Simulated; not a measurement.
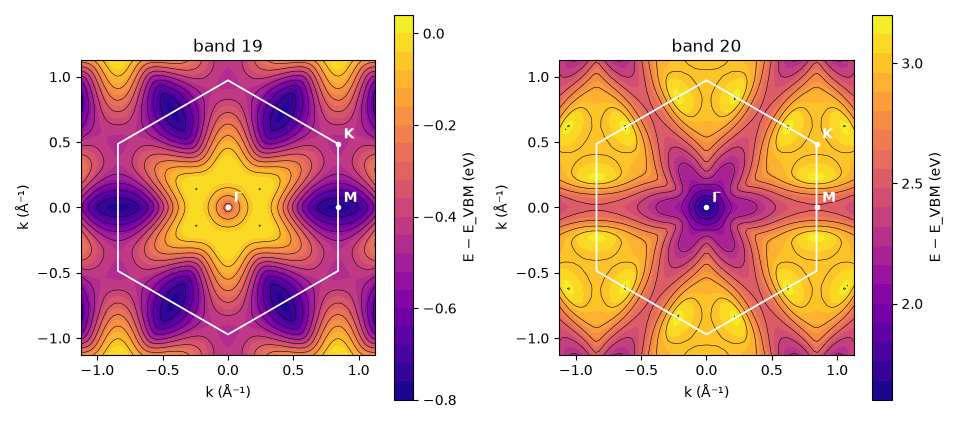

Two bands of a BiTeBr monolayer (space group of the slab cell P3m1) over the plane of the sheet: the highest mostly filled and the lowest mostly empty one.

Theory: DFT PBE, scalar-relativistic, plane waves, PAW; levels and slopes on a dense k mesh at the converged density. No spin polarisation. Mesh 54×54×1, interpolated with the band slopes. The geometry was not relaxed. The cell comes from a database of computed structures, not from a measurement.

Question: Give both levels and their distance at the named points.

Answer:
```tsv
point	lower band (eV)	upper band (eV)	distance (eV)
Γ	−0.27	1.64	1.91
K	−0.45	2.99	3.44
M	−0.78	2.54	3.32
```

Question: Where are the band edges of the whole zone?

Answer: The valence band has six equivalent maxima on the K–Γ line, principal masses 0.95 and 1.04 mₑ; the conduction band has one minimum at Γ, mass 0.16 mₑ in all directions. The gap is indirect, 1.63 eV at this level of theory (semilocal functionals give gaps that are too small, and can reorder valleys that lie close).

Spin-orbit coupling, left out here, can change the gap, its kind, the place of the band edges and the masses, since the compound holds Bi, Te and Br.

The run behind this (3 atoms in its input) needed 4.1 min of wall time on one thread of Arm Neoverse V1, with a peak memory of 1.1 GiB. Launch command: `dft run input.yaml --threads 1 --pin off --max-ram 3072MiB --backend cpu --events-out ev --progress --plain --runs-dir out`. The host was shared with other jobs. The program was a development build.
